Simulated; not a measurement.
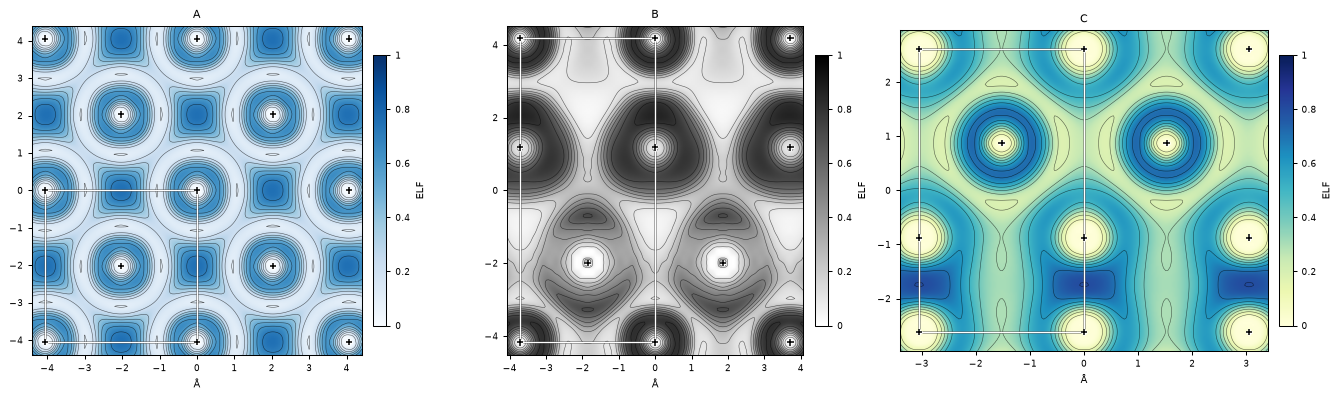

The ELF of 3 systems, each on a plane through atoms (crosses mark nuclei in the plane).

These are results of DFT PBEsol, scalar-relativistic, plane waves, PAW, not measurements.

System 1: B2W, the (110) plane of the conventional cell. Space group P6/mmm; computed pressure about 30 GPa in this cell.

```
CELL_PARAMETERS angstrom
3.02000 0.00000 0.00000
-1.51000 2.61540 0.00000
0.00000 0.00000 3.05000
ATOMIC_POSITIONS crystal
B 0.33333 0.66667 0.50000
B 0.66667 0.33333 0.50000
W 0.00000 0.00000 0.00000
```

System 2: Ti, the (001) plane of the conventional cell. Space group Fm-3m; computed without spin polarisation.

```
Ti
1.0
     4.05584    0.00000    0.00000
     0.00000    4.05584    0.00000
     0.00000    0.00000    4.05584
Ti
4
Cartesian
  0.0000 0.0000 0.0000
  2.0279 2.0279 0.0000
  2.0279 0.0000 2.0279
  0.0000 2.0279 2.0279
```

System 3: ZrGeSe, the (010) plane of the conventional cell. Space group P4/nmm; changed on purpose from its base cell (volume × 1.03, shape and atoms relaxed); computed pressure about −3 GPa in this cell.

```xyz
6
Lattice="3.7149 0.0000 0.0000 0.0000 3.7149 0.0000 0.0000 0.0000 8.3594" Properties=species:S:1:pos:R:3 pbc="T T T"
Zr    0.0000    1.8575    2.1908
Zr    1.8575    0.0000    6.1686
Ge    0.0000    0.0000    0.0000
Ge    1.8575    1.8575    0.0000
Se    0.0000    1.8575    5.1924
Se    1.8575    0.0000    3.1670
```

**Which map belongs to which system?**

Panel A is system 2, Ti: the plane holds Ti. Ti–Ti (2.87 Å): the ELF is about 0.20 at the midpoint; no localised pair shows between them. Panel B is system 3, ZrGeSe: the plane holds Zr, Ge and Se. Zr–Ge (2.87 Å): the ELF peaks at about 0.60 in the valence shell of Ge, 1.2 Å from its nucleus, and is about 0.40 at the midpoint. Panel C is system 1, B2W: the plane holds B and W. B–B (1.74 Å): the ELF peaks at about 0.80 between the atoms.

Wall-clock times: PBEsol single point (3 atoms), 8.1 s on one thread of Arm Neoverse V1; PBEsol cell relaxation, 25 s on one thread of Intel Xeon at 2.5 GHz (Skylake/Cascade Lake); PBEsol fixed-volume relaxation (6 atoms), 64 s on 2 threads of Arm Neoverse V2. Launch command of the longest: `dft run input.yaml --threads 2 --pin off --max-ram 5120MiB --backend cpu --events-out ev --progress --plain --runs-dir out`. The times give a sense of scale, and aren't a controlled comparison. The hosts were shared, so the times are rough. The program was a development build.
